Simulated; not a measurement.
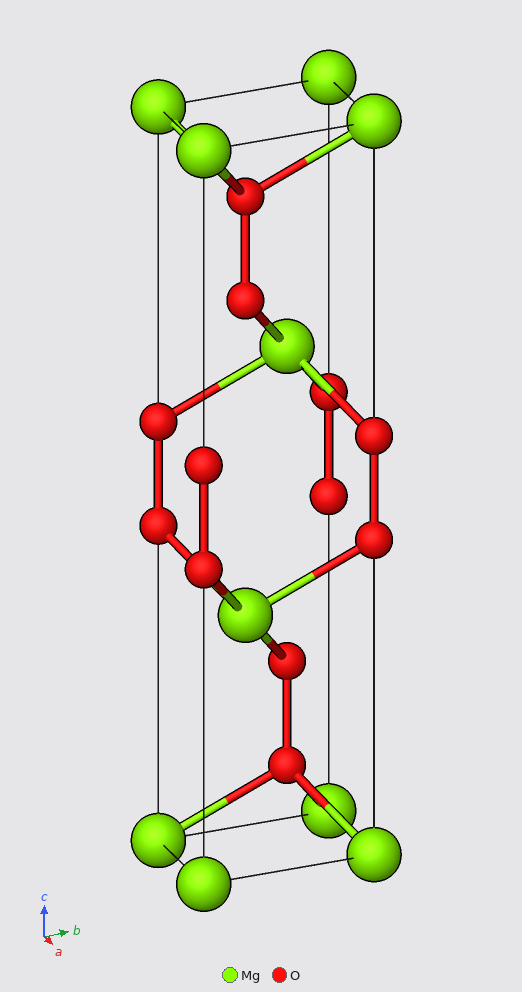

Ball-and-stick drawing of the structure, looking slightly off an axis. One conventional unit cell is framed, with atoms on its boundary repeated. Cell: a = 3.16 Å, b = 3.16 Å, c = 10.39 Å, α = 90.00°, β = 90.00°, γ = 120.00°.

Provenance: a structure listed in the Materials Project. Earlier steps of the study may have refined or changed the cell and positions. A calculation with the program used it as input.

Describe the arrangement of the atoms.

Answer. Formula: MgO2. Space group R-3m (No. 166), lattice rhombohedral (trigonal R). The cell comprises 3 formula units: 3 Mg, 6 O. Counting contacts within bonding distance, the coordination numbers are Mg 6 and O 4.

Level of theory and settings: DFT r2SCAN, scalar-relativistic, plane waves, PAW, an energy cutoff of 500 eV, k-points about 0.20 Å⁻¹ apart, Gaussian smearing of 0.02 eV, no spin polarisation.

Classify it as metallic or gapped, with the value.

Answer. An insulator at this level, with a gap of 3.16 eV, direct.

State the Bader charges by element.

Answer. Mg +1.76 e; O -0.88 e.

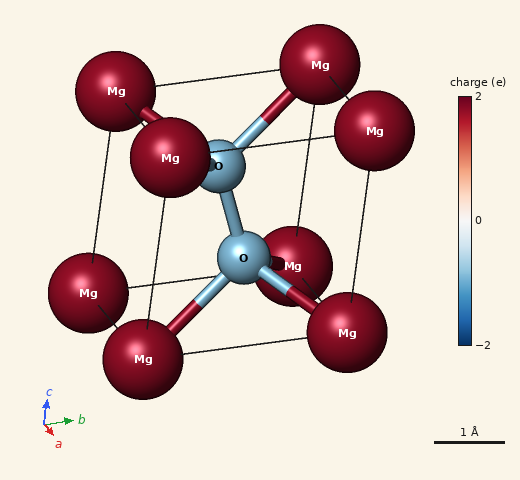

The atoms coloured by those charges. The run's cell of 3 atoms is drawn in a reduced setting, so axes and origin can differ from the first picture.

Is this the optimised geometry for these settings?

Answer. Yes. All forces vanish to within 0.01 eV/Å. The pressure is 0.0 GPa, close to zero.

A run of the r2SCAN single point behind this (3 atoms in its input) took 80 s of wall time on one thread of Intel Xeon at 2.7 GHz, with a peak memory of 0.57 GiB. Command: `dft run input.yaml --threads 1 --pin off --max-ram 2560MiB --backend cpu --events-out ev --progress --plain --runs-dir out`. The host was shared with other jobs. The program was a development build.
